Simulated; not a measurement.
La2O3

The calculation's input:

```
crystal:
  lattice:
    - [3.935101541, -0.0849981933, 0.0]
    - [-2.0411613652, 3.4503969976, 0.0]
    - [0.0, 0.0, 6.1262271606]
  atoms:
    - { symbol: La, position: [0.6580433991, 0.3333382381, 0.7537099431] }
    - { symbol: La, position: [0.3419566009, 0.6666617619, 0.2462900569] }
    - { symbol: O, position: [0.6628661554, 0.3330022044, 0.3538556718] }
    - { symbol: O, position: [0.3371338446, 0.6669977956, 0.6461443282] }
    - { symbol: O, position: [0.0, 0.0, 0.0] }
kpoints:
  mp_grid: { grid: [12, 12, 4] }
  band_path:
    path:
      - [0.0, 0.0, 0.0]
      - [0.5, 0.0, 0.0]
      - [0.3333333333, 0.3333333333, 0.0]
      - [0.0, 0.0, 0.5]
      - [0.5, 0.0, 0.5]
      - [0.3333333333, 0.3333333333, 0.5]
      - [0.255208, 0.239583, -0.489583]
      - [0.5, 0.5, 0.0]
    npoints: 1
hamiltonian:
  xc: r2scan
scf:
  occupations: { method: fixed }
  n_extra_bands: 5
output:
  forces: true
  stress: true
  eigenvalues: true
  write_density: true
  write_potential: true
  elf: true
  volumetric_format: npy
```

Launched as:

```sh
dft run input.yaml --threads 4 --pin off --max-ram 4608MiB --backend cpu --events-out ev --progress --plain --runs-dir out
```

Below, planes, directions and counts refer to the conventional cell (a = 3.86 Å, b = 3.94 Å, c = 6.13 Å, α = 90.00°, β = 90.00°, γ = 118.13°).

Space group P-1; a cell that goes back to a database of computed crystals (as listed there, or changed since), not necessarily the ambient phase; started from the database structure prototype, which need not be the ambient phase; changed on purpose from its base cell (shear xy strain -4.3%).

Level of theory: DFT, r2SCAN, plane waves, PAW.

Core electrons are frozen (PAW), and the valence fields are smoothed inside the atomic spheres.

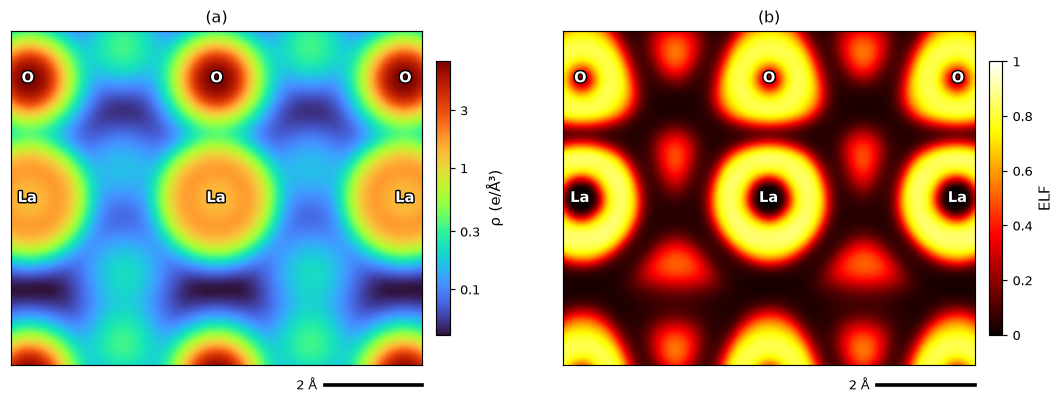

Figure 1. (a) valence charge density (pseudo); (b) ELF on the (010) plane of the conventional cell.

Question: Describe what can be read from this map.

Answer:
- The section cuts through La and O sites.
- La–O (2.45 Å): ρ at the midpoint is about 0.42 e/Å³; the ELF is about 0.25 at the midpoint (a closed-shell, largely ionic contact).
- Between the atoms the lowest density in this plane is 0.04 e/Å³.
- The features right at La lie inside the PAW spheres, where the map follows smoothed inner orbitals and isn't to be read closely.

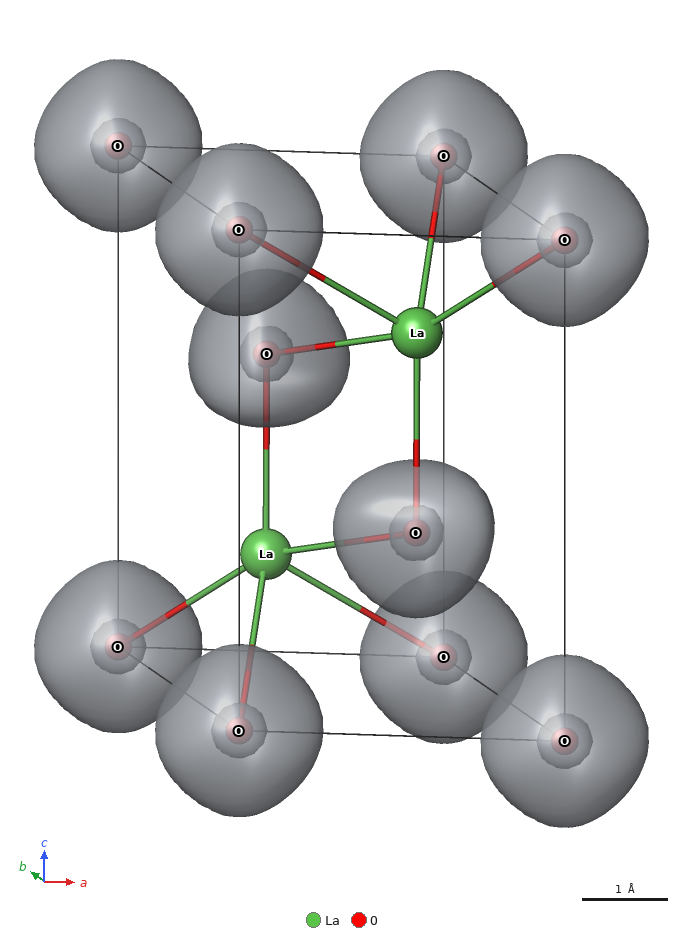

Figure 2. Isosurface of the ELF at 0.65 (grey), seen at an oblique angle. Only the valence region is drawn (cores and ρ < 0.01 e/Å³ removed). Sticks mark near contacts.

Question: Where are the electrons localised?

Answer: The surface consists of three regions wrapped around O (the valence shell of each), counted in one cell of 5 atoms. Any copies at cell faces, edges or corners count once.


La–O (2.37 Å): the ELF is about 0.25 at the midpoint; a largely ionic contact.

Question: Does the calculation give a band gap?

Answer: It is gapped, with a Kohn–Sham gap of 4.2 eV on the k-point mesh (the band edges may lie off the mesh, which would make the gap smaller).

Cost: the r2SCAN single point behind this (5 atoms in its input) took 64 s of wall time on 4 threads of AMD EPYC (Zen 3), with a peak memory of 1 GiB. The host was shared, and the program was a development build.
